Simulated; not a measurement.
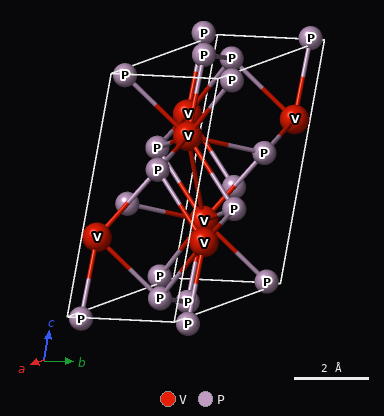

An orthographic ball-and-stick view of the structure, slightly off an axis. The frame is the conventional unit cell; atoms at its boundary are shown with their periodic copies. Cell: a = 8.46 Å, b = 3.11 Å, c = 7.17 Å, α = 90.00°, β = 119.19°, γ = 90.00°.

Origin of the cell: a structure listed in the Materials Project. Earlier steps of the study may have refined or changed the cell and positions. It went into a calculation with the program.

Give a description of the structure.

The stoichiometry is VP2. Symmetry: C2/m (No. 12), base-centred monoclinic lattice. The cell has 12 atoms, namely 4 V, 8 P. Coordination numbers (contacts within bonding distance): V 9 and P 4 to 5 (mean 4.5). Some metal-metal contacts may not be counted.

Level of theory: DFT PBEsol, scalar-relativistic, plane waves, PAW. Settings were 420 eV cutoff, k-points about 0.18 Å⁻¹ apart, Gaussian smearing of 0.1 eV, no spin polarisation.

Metal or not?

No gap: in this calculation bands cross the Fermi level.

How charged are the atoms, by the Bader scheme?

V +1.09 e; P -0.69 to -0.41 e.

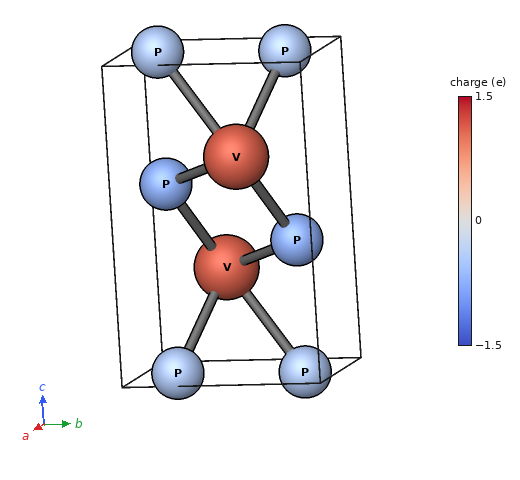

The atoms coloured by those charges. The run's cell of 6 atoms is drawn in a reduced setting, so axes and origin can differ from the first picture.

Does the calculation find this structure at rest?

No. The largest force is 0.10 eV/Å, on P. The pressure is -5.4 GPa, so the cell would contract.

The PBEsol single point behind this (6 atoms in its input) needed 3 min on one thread (processor not recorded). The program was a development build.
